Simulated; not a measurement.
System: Al₂₅As₂₃ (cell with a defect).

Input file:

```
crystal:
  lattice:
    - [-4.0416538556, -7.0003498244, 6.6411715278]
    - [8.0833077111, 0.0, 6.6411715278]
    - [-4.0416538556, 7.0003498244, 6.6411715278]
  atoms:
    - { symbol: Al, position: [0.5002317069, 0.1668983736, 0.3335650402] }
    - { symbol: Al, position: [0.3335650402, 0.0002317069, 0.6668983736] }
    - { symbol: Al, position: [0.6668983736, 0.3335650402, 0.0002317069] }
    - { symbol: Al, position: [0.3335650402, 0.5002317069, 0.1668983736] }
    - { symbol: Al, position: [0.6668983736, 0.8335650402, 0.5002317069] }
    - { symbol: Al, position: [0.8335650402, 0.0002317069, 0.1668983736] }
    - { symbol: Al, position: [0.1668983736, 0.3335650402, 0.5002317069] }
    - { symbol: Al, position: [0.5002317069, 0.6668983736, 0.8335650402] }
    - { symbol: Al, position: [0.0002317069, 0.1668983736, 0.8335650402] }
    - { symbol: Al, position: [0.0002317069, 0.6668983736, 0.3335650402] }
    - { symbol: Al, position: [0.8335650402, 0.5002317069, 0.6668983736] }
    - { symbol: Al, position: [0.1668983736, 0.8335650402, 0.0002317069] }
    - { symbol: Al, position: [0.6668983736, 0.5002317069, 0.3335650402] }
    - { symbol: Al, position: [0.5002317069, 0.3335650402, 0.6668983736] }
    - { symbol: Al, position: [0.8335650402, 0.6668983736, 0.0002317069] }
    - { symbol: Al, position: [0.5002317069, 0.8335650402, 0.1668983736] }
    - { symbol: Al, position: [0.8335650402, 0.1668983736, 0.5002317069] }
    - { symbol: Al, position: [0.0002317069, 0.3335650402, 0.1668983736] }
    - { symbol: Al, position: [0.3335650402, 0.6668983736, 0.5002317069] }
    - { symbol: Al, position: [0.6668983736, 0.0002317069, 0.8335650402] }
    - { symbol: Al, position: [0.1668983736, 0.5002317069, 0.8335650402] }
    - { symbol: Al, position: [0.1668983736, 0.0002317069, 0.3335650402] }
    - { symbol: Al, position: [0.0002317069, 0.8335650402, 0.6668983736] }
    - { symbol: Al, position: [0.3335650402, 0.1668983736, 0.0002317069] }
    - { symbol: Al, position: [0.6251016264, 0.2917682931, 0.4584349598] }
    - { symbol: As, position: [0.4584349598, 0.1251016264, 0.7917682931] }
    - { symbol: As, position: [0.7917682931, 0.4584349598, 0.1251016264] }
    - { symbol: As, position: [0.4584349598, 0.6251016264, 0.2917682931] }
    - { symbol: As, position: [0.7917682931, 0.9584349598, 0.6251016264] }
    - { symbol: As, position: [0.9584349598, 0.1251016264, 0.2917682931] }
    - { symbol: As, position: [0.2917682931, 0.4584349598, 0.6251016264] }
    - { symbol: As, position: [0.6251016264, 0.7917682931, 0.9584349598] }
    - { symbol: As, position: [0.1251016264, 0.2917682931, 0.9584349598] }
    - { symbol: As, position: [0.1251016264, 0.7917682931, 0.4584349598] }
    - { symbol: As, position: [0.9584349598, 0.6251016264, 0.7917682931] }
    - { symbol: As, position: [0.2917682931, 0.9584349598, 0.1251016264] }
    - { symbol: As, position: [0.7917682931, 0.6251016264, 0.4584349598] }
    - { symbol: As, position: [0.6251016264, 0.4584349598, 0.7917682931] }
    - { symbol: As, position: [0.9584349598, 0.7917682931, 0.1251016264] }
    - { symbol: As, position: [0.6251016264, 0.9584349598, 0.2917682931] }
    - { symbol: As, position: [0.9584349598, 0.2917682931, 0.6251016264] }
    - { symbol: As, position: [0.1251016264, 0.4584349598, 0.2917682931] }
    - { symbol: As, position: [0.4584349598, 0.7917682931, 0.6251016264] }
    - { symbol: As, position: [0.7917682931, 0.1251016264, 0.9584349598] }
    - { symbol: As, position: [0.2917682931, 0.6251016264, 0.9584349598] }
    - { symbol: As, position: [0.2917682931, 0.1251016264, 0.4584349598] }
    - { symbol: As, position: [0.1251016264, 0.9584349598, 0.7917682931] }
    - { symbol: As, position: [0.4584349598, 0.2917682931, 0.1251016264] }
  host:
    lattice:
      - [4.0416538556, 0.0, 0.0]
      - [-2.0208269278, 3.5001749122, 0.0]
      - [0.0, 0.0, 6.6411715278]
    atoms:
      - { symbol: Al, position: [0.3333333333, 0.6666666667, 0.0006951207] }
      - { symbol: Al, position: [0.6666666667, 0.3333333333, 0.5006951207] }
      - { symbol: As, position: [0.3333333333, 0.6666666667, 0.3753048793] }
      - { symbol: As, position: [0.6666666667, 0.3333333333, 0.8753048793] }
basis:
  ecutwfc: 420
  xc_grid: 2
kpoints:
  mp_grid: { grid: [2, 2, 2], shift: [0.5, 0.5, 0.5] }
hamiltonian:
  xc: pbe
scf:
  occupations: { method: gaussian, width: 0.01 }
output:
  forces: true
  stress: false
  eigenvalues: true
  charged_corrections:
    defect_position: [0.62510163, 0.29176829, 0.45843496]
    epsilon: [[11.2462, 0.0, 0.0], [0.0, 11.2462, 0.0], [0.0, 0.0, 12.0316]]
  write_density: true
  write_potential: true
  elf: true
  volumetric_format: npy
relax:
  adjacent_minimum: "off"
  f_tol: 0.025
  max_steps: 45
```

Run with:

```sh
dft run input.yaml --threads 4 --pin off --max-ram 10240MiB --backend cpu --events-out ev --progress --plain --runs-dir out
```

The fields are those of the run's last geometry, not of the input's.

Computed with DFT PBE, scalar-relativistic, plane waves, PAW.

Predict the valence pseudo-density and electron localisation function between the atoms.

Answer. Al–As (2.49 Å): ρ is about 0.46 e/Å³ halfway; the ELF peaks at about 0.90 between the atoms.

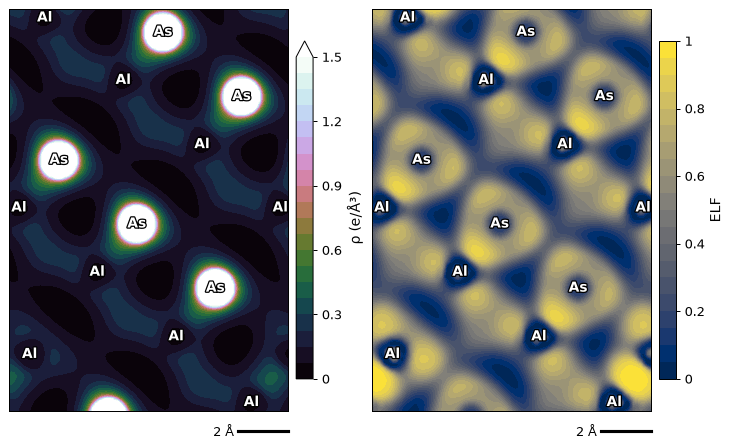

Computed valence pseudo-density and electron localisation function on the (11̄0) plane of the calculation cell, in this order. 

The density is the valence pseudo-density of a PAW calculation; it isn't the true density close to the nuclei.

Cost: a run of the PBE relaxation behind this (48 atoms in its input) took 3.6 min of wall time on 4 threads of Arm Neoverse V1, with a peak memory of 2.8 GiB. The machine was shared, so the time is rough. The program was a development build.
